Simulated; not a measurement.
**SnO₂: geometry relaxation (part 1 of 3)**

SnO₂ (slab, 24 atoms in the cell), computed with DFT PBEsol, scalar-relativistic, plane waves, PAW, no spin polarisation.

The structure derives from an entry of the Crystallography Open Database. It belongs to a series of runs on one base structure; here: (1 1 0) slab, atoms relaxed.

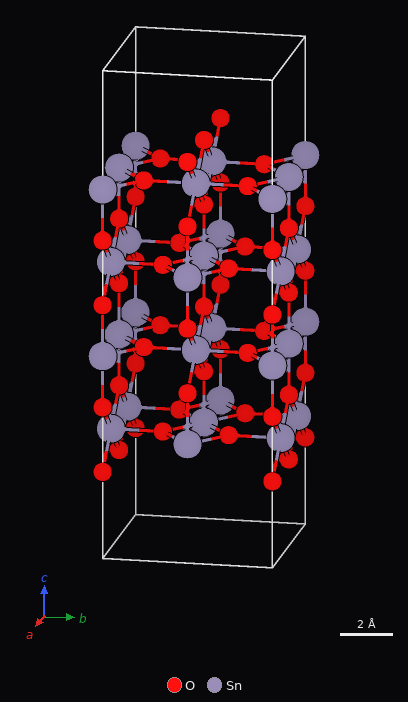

Figure 1. The starting structure (ball-and-stick view of the 2 × 1 repeat of the cell, with the vacuum cut short, seen slightly off an axis). An atom can appear more than once, as a periodic image. Near neighbours in the periodic cell (some may lie outside the picture): O has 2 Sn at 2.07 Å; Sn has 5 O at 2.07 Å; Sn has 6 O at 2.07 Å; O has 3 Sn at 2.07 Å.

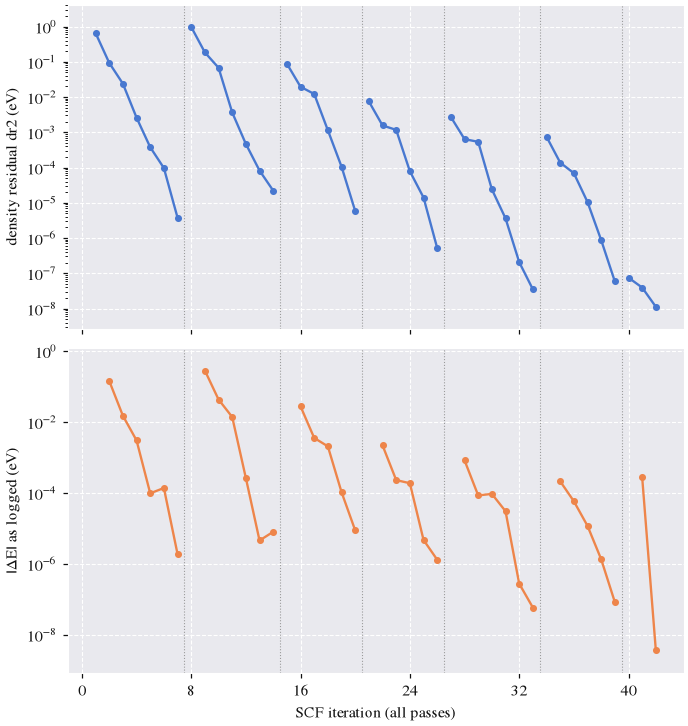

Figure 2. Convergence of the self-consistent field: density residual dr2 and size of the energy change against the SCF iteration. The dotted lines part the SCF passes of the relaxation: geometry steps, rejected trials and re-solves on a re-selected basis. The 7 passes take 3 to 7 iterations each, 42 in all.

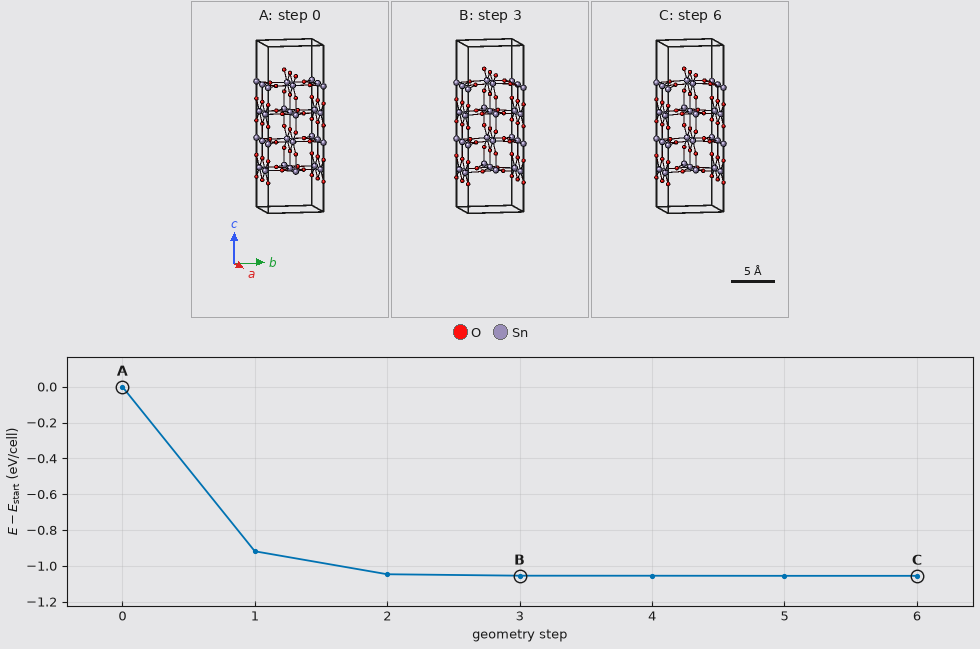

Figure 3. Frames of the relaxation (ball-and-stick view of the 2 × 1 repeat of the cell, with the vacuum cut short, seen slightly off an axis) above the curves, on which the letters mark them (the first geometry is step 0 here and step 1 in the log).

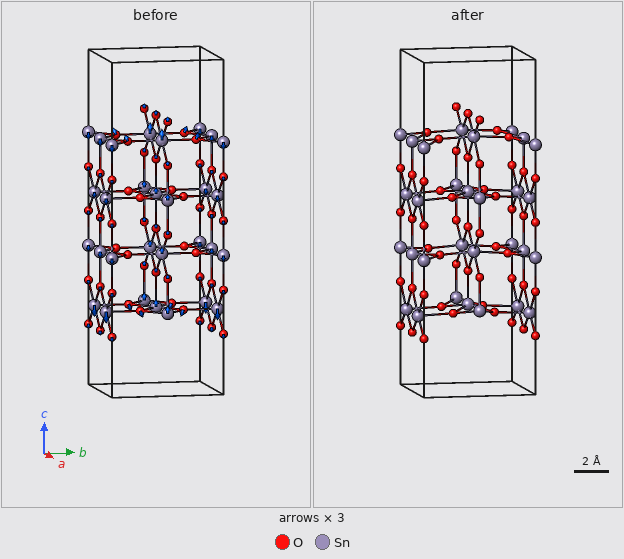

Figure 4. Before (left) and after (right) the relaxation, at one scale (ball-and-stick view of the 2 × 1 repeat of the cell, with the vacuum cut short, seen slightly off an axis). The blue arrows give the displacements, magnified 3 times. After 6 geometry steps the energy has fallen by 1.055 eV per cell of the calculation. The largest force component goes from 2.4 to 0.005 eV/Å. The largest moves, 0.24 Å, are those of Sn3 and Sn21. Largest moves by element: Sn 0.24 Å, O 0.15 Å. The cell stays as it was. Among the contacts that change: O19–Sn21 2.070 → 2.165 Å, O1–Sn3 2.070 → 1.989 Å, O18–Sn20 2.066 → 1.996 Å, Sn21–O22 2.066 → 2.124 Å. Among the angles that change: O4–Sn2–O5 180.0° → 163.1°, O4–Sn2–O7 90.0° → 98.5°, O10–Sn9–O11 180.0° → 171.6°. (Atoms are counted from 1 in the order of the input.)

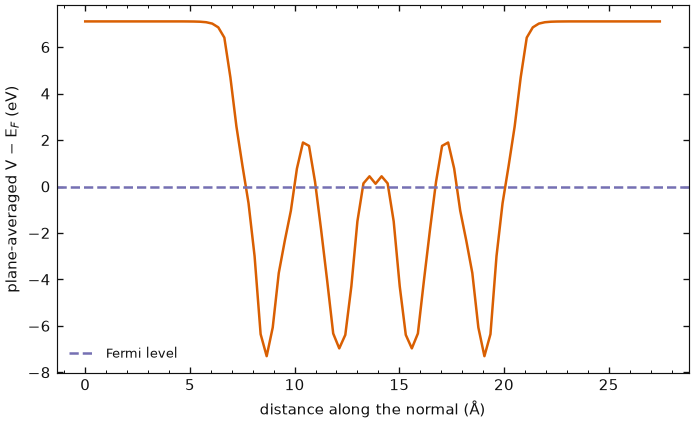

Figure 5. Plane average of the electrostatic potential energy of an electron across the cell, from the Fermi level. The vacuum level lies 7.11 eV above the Fermi level.

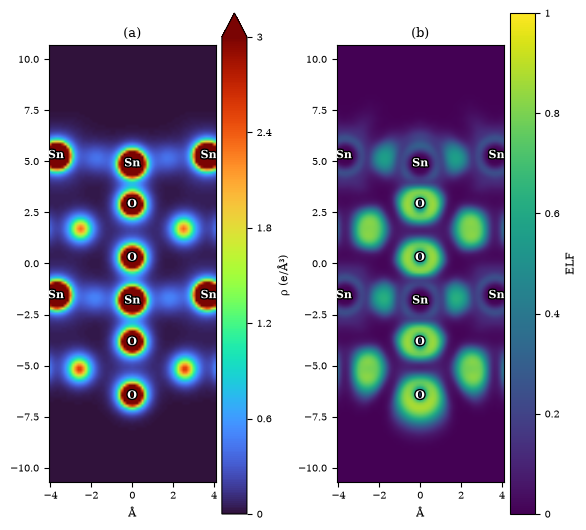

Figure 6. (a) valence electron density; (b) ELF on the (110) plane of the calculation cell, a cut from vacuum to vacuum. Atoms in the plane: O and Sn. Sn–O (2.00 Å): the density is about 0.76 e/Å³ at the midpoint; the ELF is about 0.25 at the midpoint. Sn–O (2.03 Å): ρ is about 0.73 e/Å³ halfway; the ELF is about 0.25 at the midpoint. Sn–O (2.10 Å): ρ at the midpoint is about 0.61 e/Å³; the ELF is about 0.25 at the midpoint. The density dies away to nearly zero in the vacuum. The plotted fields are those of the smooth pseudo-waves, so they aren't physical inside the PAW spheres.

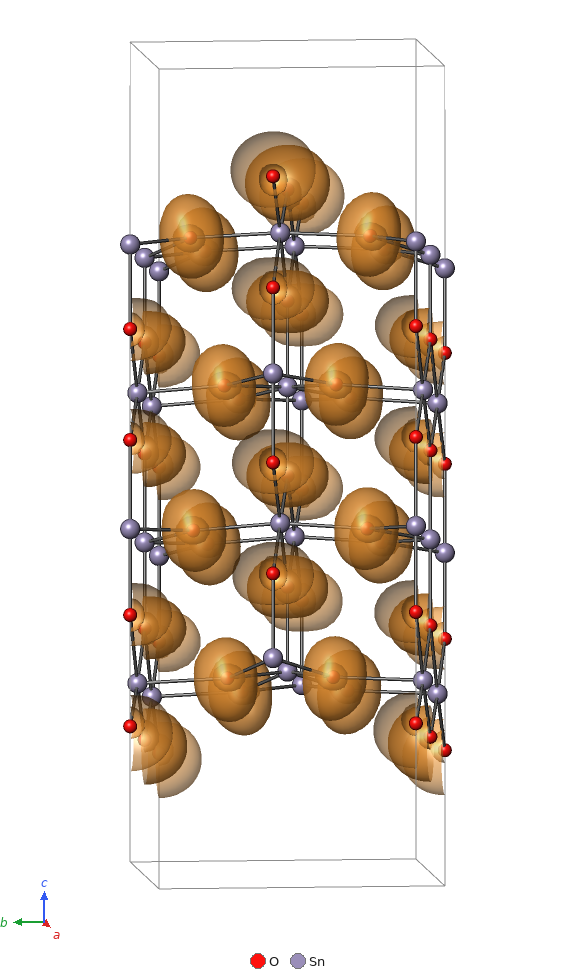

Figure 7. Isosurface of the ELF at 0.7 (orange), seen at an oblique angle. Core shells and regions of very low density are left out. Sticks mark near contacts. Along the contacts the grid gives the following. Sn–O (1.99 Å): the ELF is about 0.30 at the midpoint. Sn–O (2.05 Å): the ELF is about 0.25 at the midpoint.

These pictures come from the run below.

The input
```yaml
crystal:
  lattice:
    - [3.2120684193, 0.0, 0.0]
    - [0.0, 6.7443405708, 0.0]
    - [0.0, 0.0, 27.7295853126]
  atoms:
    - { symbol: O, position: [0.0, 0.0, 0.2704692449] }
    - { symbol: Sn, position: [0.0, 0.5, 0.3175863299] }
    - { symbol: Sn, position: [0.5, 0.0, 0.3175863299] }
    - { symbol: O, position: [0.5, 0.3062765048, 0.3175863299] }
    - { symbol: O, position: [0.5, 0.6937234952, 0.3175863299] }
    - { symbol: O, position: [0.0, 0.0, 0.3647034149] }
    - { symbol: O, position: [0.0, 0.5, 0.3920783583] }
    - { symbol: Sn, position: [0.0, 0.0, 0.4391954433] }
    - { symbol: Sn, position: [0.5, 0.5, 0.4391954433] }
    - { symbol: O, position: [0.5, 0.8062765048, 0.4391954433] }
    - { symbol: O, position: [0.5, 0.1937234952, 0.4391954433] }
    - { symbol: O, position: [0.0, 0.5, 0.4863125283] }
    - { symbol: O, position: [0.0, 0.0, 0.5136874717] }
    - { symbol: Sn, position: [0.0, 0.5, 0.5608045567] }
    - { symbol: Sn, position: [0.5, 0.0, 0.5608045567] }
    - { symbol: O, position: [0.5, 0.3062765048, 0.5608045567] }
    - { symbol: O, position: [0.5, 0.6937234952, 0.5608045567] }
    - { symbol: O, position: [0.0, 0.0, 0.6079216417] }
    - { symbol: O, position: [0.0, 0.5, 0.6352965851] }
    - { symbol: Sn, position: [0.0, 0.0, 0.6824136701] }
    - { symbol: Sn, position: [0.5, 0.5, 0.6824136701] }
    - { symbol: O, position: [0.5, 0.8062765048, 0.6824136701] }
    - { symbol: O, position: [0.5, 0.1937234952, 0.6824136701] }
    - { symbol: O, position: [0.0, 0.5, 0.7295307551] }
basis:
  ecutwfc: 420
kpoints:
  mp_grid: { grid: [8, 4, 1] }
hamiltonian:
  xc: pbesol
scf:
  occupations: { method: gaussian, width: 0.05 }
output:
  forces: true
  eigenvalues: true
  write_density: true
  write_potential: true
  elf: true
  volumetric_format: npy
relax:
  adjacent_minimum: "off"
  f_tol: 0.02
  max_steps: 60
efield:
  axis: 3
  dipole_correction: true
  ramp_width: 0.04
```

Command:
```bash
dft run input.yaml --threads 2 --pin off --max-ram 5120MiB --backend cpu --events-out ev --progress --plain --runs-dir out
```

Log
```
Engine: dft, x86_64-unknown-linux-gnu
Pseudopotentials: kind: paw
Pseudopotential: O, paw, valence charge 6, recommended cutoff 420 eV (normal), O.paw
Pseudopotential: Sn, paw, valence charge 14, recommended cutoff 420 eV (normal), Sn.paw
Functional definition: PBEsol
  exchange = pbesol_x
  correlation = pbesol_c
Crystal: 24 atoms, lattice volume = 600.714 Å³
Basis set: ecut = 420 eV, 11821 PW (Γ), exchange–correlation on 48×96×384 points (8 copies of the dense FFT grid, shifted against one another)
Bands: 128, of which v1, the nominal top of the filled ones, is band 104 counted from 1 (103 counted from 0)
Symmetry: 4 space group operations
k-points: 15 of 32
Non-local potential: O, projectors of the file, l = 0: 2, l = 1: 2, l = 2: 1
Non-local potential: Sn, projectors of the file, l = 0: 2, l = 1: 2, l = 2: 2, l = 3: 2
PAW form: soft (Blöchl's): semilocal exchange-correlation on the pseudo side does not see the compensation charge
PAW frozen core: O, regenerated for the run's functional, and the local potential with it (the file was generated under x = pbe(κ = 0.804, μ = 0.2195149727645171), c = pbe(β = 0.06672455060314922))
PAW frozen core: Sn, regenerated for the run's functional, and the local potential with it (the file was generated under x = pbe(κ = 0.804, μ = 0.2195149727645171), c = pbe(β = 0.06672455060314922))
PAW one-centre angular grid: O, 110 points (default); XC on 64 Gauss nodes
PAW one-centre angular grid: Sn, 590 points (default); XC on 64 Gauss nodes
Initial density: superposition of atomic densities (neutral atoms: chi_scale 0, normalization atom), corrected by the library's trained network
Initial wavefunctions: pseudopotential atomic-orbital guess
Functional: x = pbesol(κ = 0.804, μ = 0.12345679012345678), c = pbesol(β = 0.046)
SCF iter   1: F=—  HF=-56568.297530 eV  |F-HF|=—  |Δ(HF+E_count)|=         —  Δρ=1.13e-2  dr2=6.54e-1  ethr=1.77e-3  p=0.000 e·Å  D=3.61e-13 V/Å  ΔV_dip=-0.00 eV  dr2_dipole=1.55e-10  V_vac-E_F(+/−)=6.57/6.57 eV  ⟨swp⟩=7.1  Hψ=8383  notcnv=0  defer=149
efield: sawtooth ramp at fractional position 0.9800 (placed from the atoms, in the widest stretch of the axis that holds none; the zero of the levels goes with the place), width 0.0400; the density the first Hamiltonian is built on has a dipole p = 0.000 e·Å; the dipole correction subtracts the counter field D = 3.61e-13 V/Å, which shifts the + side's vacuum level by -0.00 eV against the − side's; the planar-averaged density in the ramp window peaks in size at 1.6e-6 e/Å³
preconditioner: auto → Resta (q_TF=auto, 2.286 Å⁻¹)  ε∞=2.4  [insulator: Δε(μ)=0.405 eV  Ē_g=18.570 eV  σ=0.050 eV  W_gap=1.00  n_scr=130 (ndim 8)  ℏωp=21.9 eV  f_vac=0.493  D(μ)=0.00/eV (n_scr^D=0)  ε∞_Penn≈2.4  vacuum switching on, ρ_ref=2.5e-2 e/Å³]
SCF iter   2: F=—  HF=-56568.153438 eV  |F-HF|=—  |Δ(HF+E_count)|=   1.44e-1  Δρ=4.24e-3  dr2=9.31e-2  ethr=3.15e-4  p=-0.000 e·Å  D=-8.49e-7 V/Å  ΔV_dip=0.00 eV  dr2_dipole=6.22e-11  V_vac-E_F(+/−)=6.75/6.75 eV  ⟨swp⟩=2.7  Hψ=3226  notcnv=0  defer=269
SCF iter   3: F=—  HF=-56568.138431 eV  |F-HF|=—  |Δ(HF+E_count)|=   1.50e-2  Δρ=1.77e-3  dr2=2.39e-2  ethr=4.47e-5  p=-0.000 e·Å  D=-3.03e-6 V/Å  ΔV_dip=0.00 eV  dr2_dipole=3.55e-10  V_vac-E_F(+/−)=6.76/6.76 eV  ⟨swp⟩=2.1  Hψ=2694  notcnv=0  defer=269
SCF iter   4: F=—  HF=-56568.135409 eV  |F-HF|=—  |Δ(HF+E_count)|=   3.02e-3  Δρ=7.54e-4  dr2=2.60e-3  ethr=1.15e-5  p=-0.000 e·Å  D=-1.03e-6 V/Å  ΔV_dip=0.00 eV  dr2_dipole=3.10e-10  V_vac-E_F(+/−)=6.74/6.74 eV  ⟨swp⟩=2.0  Hψ=2971  notcnv=0  defer=269
SCF iter   5: F=—  HF=-56568.135506 eV  |F-HF|=—  |Δ(HF+E_count)|=   9.71e-5  Δρ=2.86e-4  dr2=3.77e-4  ethr=1.25e-6  p=0.000 e·Å  D=3.63e-6 V/Å  ΔV_dip=-0.00 eV  dr2_dipole=1.38e-9  V_vac-E_F(+/−)=6.74/6.74 eV  ⟨swp⟩=2.3  Hψ=2873  notcnv=0  defer=269
SCF iter   6: F=—  HF=-56568.135643 eV  |F-HF|=—  |Δ(HF+E_count)|=   1.37e-4  Δρ=1.34e-4  dr2=9.67e-5  ethr=1.81e-7  p=-0.000 e·Å  D=-8.87e-6 V/Å  ΔV_dip=0.00 eV  dr2_dipole=1.15e-8  V_vac-E_F(+/−)=6.74/6.74 eV  ⟨swp⟩=2.0  Hψ=2713  notcnv=0  defer=269
SCF iter   7: F=-56568.135645 eV  HF=-56568.135645 eV  |F-HF|=4.16e-8  |Δ(HF+E_count)|=   1.88e-6  Δρ=2.71e-5  dr2=3.78e-6  ethr=4.81e-9  p=0.000 e·Å  D=6.22e-6 V/Å  ΔV_dip=-0.00 eV  dr2_dipole=6.11e-9  V_vac-E_F(+/−)=6.74/6.74 eV  ⟨swp⟩=27.5  Hψ=24104  notcnv=0
SCF 1 converged in 7 iterations: F = -56568.135645 eV  dr2 = 3.78e-6
  greatest PAW one-centre occupation: 0.996 electrons in one spin orbital (limit 2), on the Sn atom at site 13 (counted from 0), in its partial waves of l = 2
relax step   1: F+E_penalty+E_count = -56568.13564503 eV  Δ(F+E_penalty+E_count) = +0.000e0 eV  max|allowed force component| = 2.440e0 eV/Å  Δτ_max = 0.0000 Å  (7 SCF iters, dr2 threshold 1.00e-5 eV, accepted)
Initial density: handed on by an earlier stage of this run
Initial wavefunctions: those handed on with the density
iter 1 solved again at ethr=4.67e-4 eV; its pass at ethr=3.10e-3 eV (dr2=9.72e-1 eV) is discarded
```

The PBEsol relaxation behind this (24 atoms in its input) needed 4.7 min (wall time) on 2 threads of Intel Xeon 6975P-C (Granite Rapids), with a peak memory of 1.7 GiB. The host was shared, and the program was a development build.
